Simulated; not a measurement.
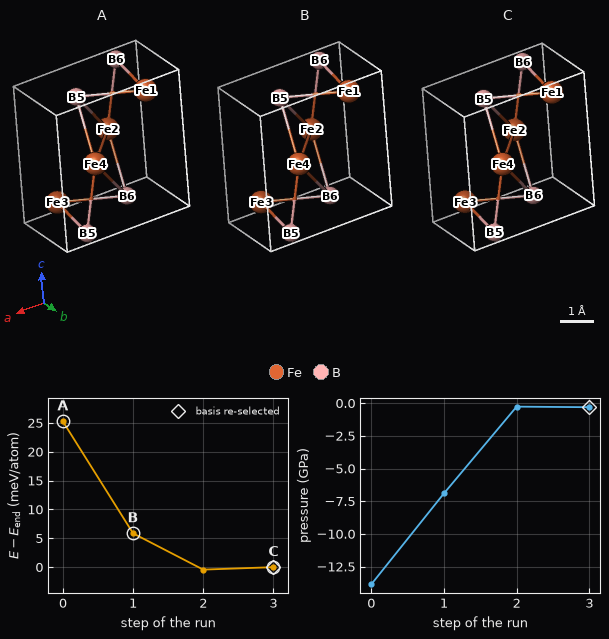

Frames of a relaxation of crystalline Fe$_{2}$B (set up in I4/mcm) (coarse preliminary run), marked on the history of the run. Style: ball-and-stick. Shown: the cell of the calculation, from a free direction.

All numbers below come from an electronic-structure code, DFT PBEsol, scalar-relativistic, plane waves, PAW. Settings: plane-wave cutoff 420 eV; k-point mesh 6 × 6 × 6; occupations gaussian; smearing width 0.1 eV; collinear spin; cell and atoms relaxed; force threshold 0.05 eV/Å; at most 80 steps.

What happens along the run?

The largest moves relative to the cell, 0.008 Å, are those of Fe1, Fe2, Fe3 and Fe4. Fe1 goes along [−1 −1 −2]. B stays in place. The volume changes by −6.1 %, with a = b = c 4.183 → 4.094 Å (−2.1 %), γ 119.1° → 118.9°. Near-neighbour distances that change, for instance: Fe1–Fe3 2.408 → 2.339 Å, Fe1–Fe2 2.686 → 2.631 Å, Fe1–B5 2.175 → 2.132 Å, Fe1–Fe3 (another image) 2.435 → 2.396 Å. The space group stays I4/mcm (No. 140). Over 2 accepted moves (3 points after the start) the energy falls by 25.3 meV per atom. Largest force component: 0.0058 eV/Å at the start, 0.034 eV/Å at the end. Pressure: −13.86 GPa at the start and −0.31 GPa at the end. At 1 point the geometry stayed and the basis and grid were re-selected for the new cell (energy shift of 0.4 meV per atom at most each time). The run took 26 s on 2 threads of Arm Neoverse V2, with other jobs on the host, peak memory 0.43 GiB. Energy changes below include the shifts from bases selected anew. From step 0 to 1: volume −3.2 %, energy −19.4 meV per atom. From step 1 to 3: volume −3.0 %, energy −5.9 meV per atom.
